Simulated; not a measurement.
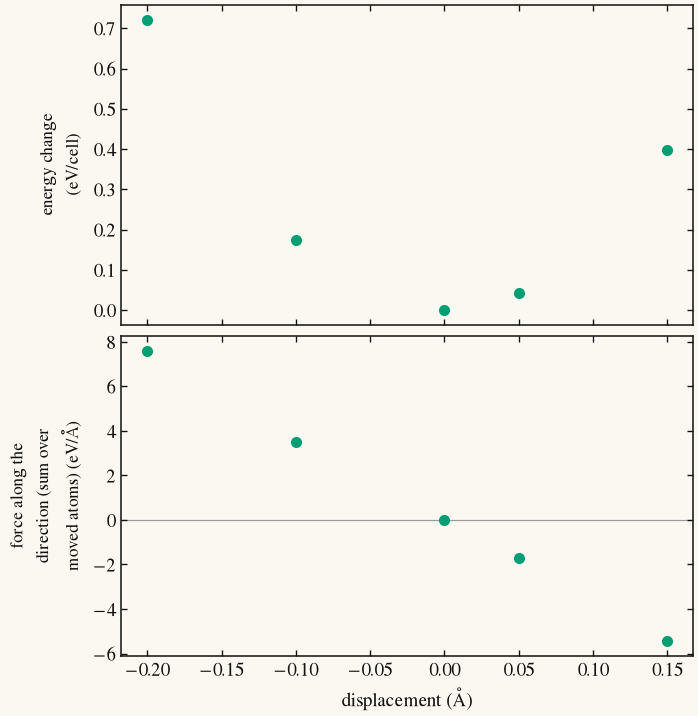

The plot gives the computed energy change and force along the direction (sum over moved atoms) against displacement for Al₂O₃, space group R3m (No. 160).

The given structure:
```
CELL_PARAMETERS angstrom
1.50084 0.86651 5.76671
-1.50084 0.86651 5.76671
0.00000 -1.73302 5.76671
ATOMIC_POSITIONS crystal
Al 0.80706 0.80706 0.80706
Al 0.30674 0.30674 0.30674
O 0.97183 0.97183 0.97183
O 0.41788 0.41788 0.41788
O 0.19349 0.19349 0.19349
```

Calculation: all atoms of one element of a crystal moved along a line, all else fixed, by plane-wave density functional theory with PAW datasets, free energies less that of the undisturbed cell; scalar-relativistic. Level: LDA, no spin polarisation.

- wave cutoff: 420 eV
- k mesh: 9×9×9
- occupations: Gaussian
- smearing width: 0.05 eV
- k shift: (0, 0, 0) (mesh steps)
- start: as given
- moved element: Al
- direction: (1, 0, 0) (Cartesian unit vector)

**Does the undistorted structure sit at the bottom of the curve?**

Yes: the energy rises on both sides of the starting structure, which is therefore a minimum along this path.

**Read off the course of the force along the direction (sum over moved atoms).**

It falls from 7.6 eV/Å at displacement −0.20 Å to −5.4 eV/Å at 0.15 Å, and changes sign near 0.00 Å.

Keep in mind: odd k mesh can miss points on the zone edge; reference crystal is not relaxed.

The computed values:

| displacement (Å) | energy change (eV/cell) | force along the direction (sum over moved atoms) (eV/Å) |
| --- | --- | --- |
| −0.20 | 0.7217 | 7.6 |
| −0.10 | 0.1733 | 3.5 |
| 0.00 | 0.0000 | 0.0 |
| 0.05 | 0.0429 | −1.7 |
| 0.15 | 0.3965 | −5.4 |

Timing: 5 of the runs behind this (LDA single point; inputs of 5 atoms) needed 23 to 26 s of wall time each (median 26 s), on one thread of Intel Xeon at 2.5 GHz (Skylake/Cascade Lake), where recorded. Some hosts were shared, so the times are rough. The program was a development build.
